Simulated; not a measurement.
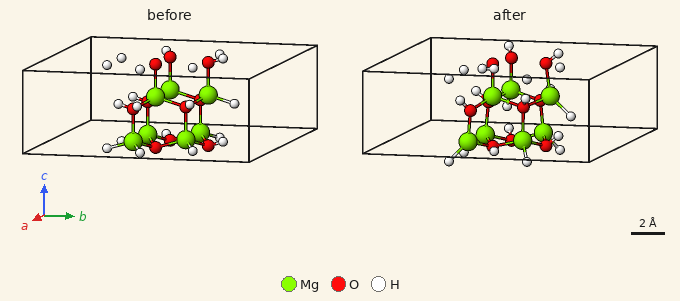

The structure of a wire of composition MgH₂O before (left) and after (right) a relaxation, at one scale.

The picture is a ball-and-stick view of the cell of the calculation, with the vacuum cut short (origin shifted), seen slightly off an axis.

Case: wire along [0 0 1], 14 atoms a period, capped with H.

Theory: DFT PBE, scalar-relativistic, plane waves, PAW. Settings: plane-wave cutoff 420 eV; k-point mesh 1 × 1 × 7; occupations gaussian; smearing width 0.05 eV; no spin polarisation; cell relaxed at fixed a, b, alpha, beta, gamma; force threshold 0.02 eV/Å; at most 45 steps.

> Describe what moved and what it gained.

The relaxation stopped without meeting its thresholds, so the last structure isn't shown to be converged. It used up its limit of 45 steps. After 37 accepted moves (44 points after the start) the energy has fallen by 4.933 eV per cell of the calculation. The largest force component goes from 1.9 to 0.021 eV/Å. The line search rejected the trial steps at points 19, 22, 27, 31, 34, 41, 43 of the run, counted from 0. The atom that moves furthest relative to the centre of the atoms is an H atom (2.86 Å). By element the largest moves are H 2.86 Å, O 0.40 Å, Mg 0.40 Å. Along the periodic axis the drawn cell goes c 5.118 → 5.072 Å (−0.9 %). Some distances before and after: H–O 0.970 → 3.943 Å, H–H 2.473 → 0.757 Å, H–Mg 1.720 → 2.741 Å, Mg–O 2.008 → 1.903 Å. New near contacts form, among them: H–H (2.47 → 0.76 Å). Near contacts open, among them: H–Mg (1.72 → 2.74 Å), H–O (0.97 → 3.94 Å). Among the angles between lasting bonds that change: O–Mg–H 106.1° → 139.5°, O–Mg–H 106.1° → 138.3°, O–Mg–H 106.1° → 135.8°. Cost: 13 min on 4 threads of Intel(R) Xeon(R) Platinum 8488C (Sapphire Rapids), with other jobs on the host, peak memory 2.5 GiB.
